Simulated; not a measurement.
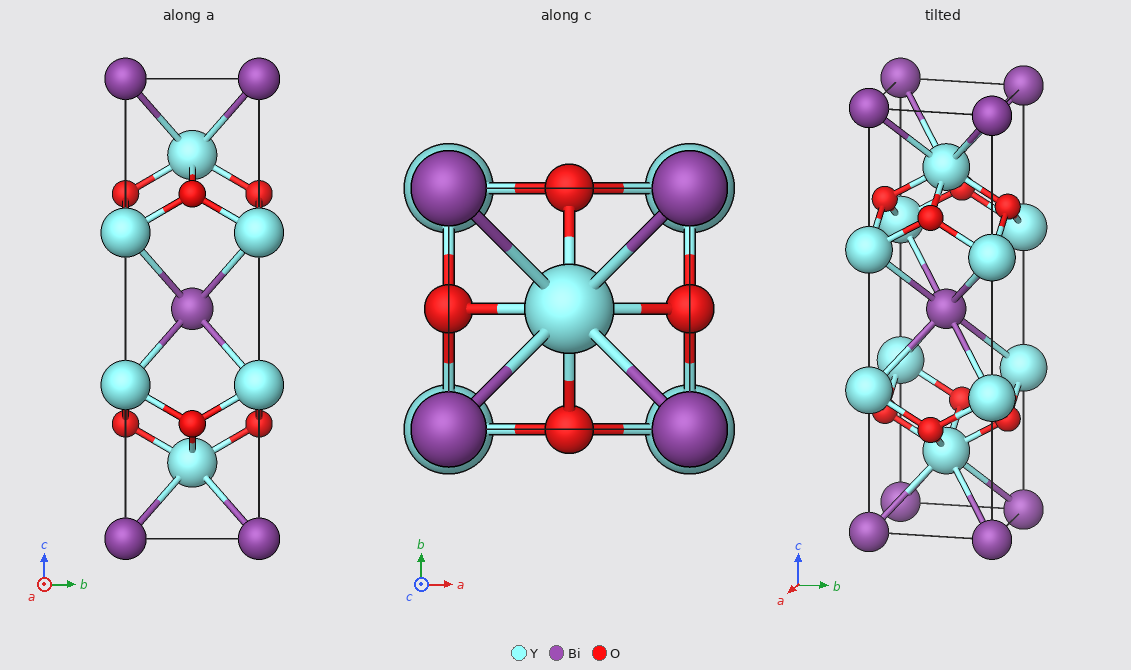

Ball-and-stick drawing of the structure, looking along the a axis, along the c axis and slightly off an axis. Lines trace the edges of the conventional unit cell.

Notes on the structure:

- Formula: Y2BiO2.
- The lattice is body-centred tetragonal and the space group I4/mmm (No. 139).
- Structure type: ThCr₂Si₂ type.
- One cell contains 4 Y, 2 Bi, 4 O, 10 atoms in all.
- Neighbours within bonding distance: Y 8, Bi 8 and O 4.

Origin of the cell: a structure listed in the Materials Project. It was relaxed at fixed volume with DFT r2SCAN, scalar-relativistic, plane waves, PAW.

At this level of theory the cell isn't at rest (compressed, at 5 GPa), so its distances can differ from those at equilibrium, the more so the softer the solid.

The r2SCAN fixed-volume relaxation behind this (5 atoms in its input) took 3.4 min (wall time) on one thread (processor not recorded). The program was a development build.
